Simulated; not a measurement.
System: NaH, space group Fm-3m (No. 225).

Starting cell:
```
CELL_PARAMETERS angstrom
0.00000 2.44000 2.44000
2.44000 0.00000 2.44000
2.44000 2.44000 0.00000
ATOMIC_POSITIONS crystal
Na 0.00000 0.00000 0.00000
H 0.50000 0.50000 0.50000
```

How it was computed, with an electronic-structure code: all atoms of one element of a crystal moved along a line, all else fixed, by plane-wave density functional theory with PAW datasets, free energies less that of the undisturbed cell; scalar-relativistic. Level: LDA, no spin polarisation.

- wave cutoff: 420 eV
- k mesh: 8×8×8
- occupations: Gaussian
- smearing width: 0.05 eV
- k shift: (0, 0, 0) (mesh steps)
- start: as given
- moved element: Na
- direction: (0, 1, 0) (Cartesian unit vector)

The points at displacement −0.225, −0.075, 0.15 and 0.3 follow from computed ones by symmetry.

Predict the energy change and force along the direction (sum over moved atoms) against displacement. The displacement takes the values −0.3000, −0.2250, −0.1500, −0.0750, 0.0000, 0.0375, 0.0750, 0.1125, 0.1500, 0.1875, 0.2250, 0.2625, 0.3000 Å.

The energy change is 0.0372 eV/cell at displacement −0.3000 Å and 0.0372 eV/cell at 0.3000 Å; the lowest computed point is at displacement 0.0000 Å (0.0000 eV/cell), in a single well. The force along the direction (sum over moved atoms) falls from 0.2921 eV/Å at displacement −0.3000 Å to −0.2921 eV/Å at 0.3000 Å, and changes sign near 0.000 Å. The harmonic force constant k (E = k x²/2 near the start) is 0.686 eV/Å².

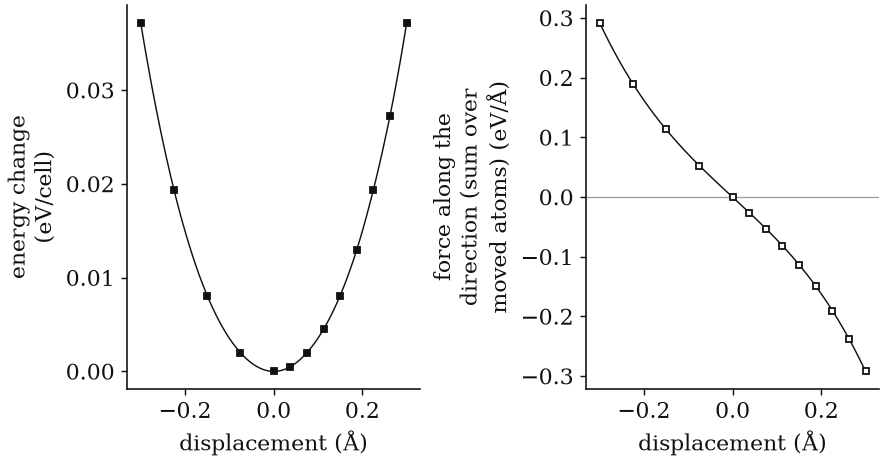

Caveats: reference crystal is not relaxed.

Timing: 9 of the runs behind this (LDA single point; inputs of 2 atoms) took 0.62 to 1.4 s of wall time each (median 1.3 s), on one thread (processor not recorded). The program was a development build.
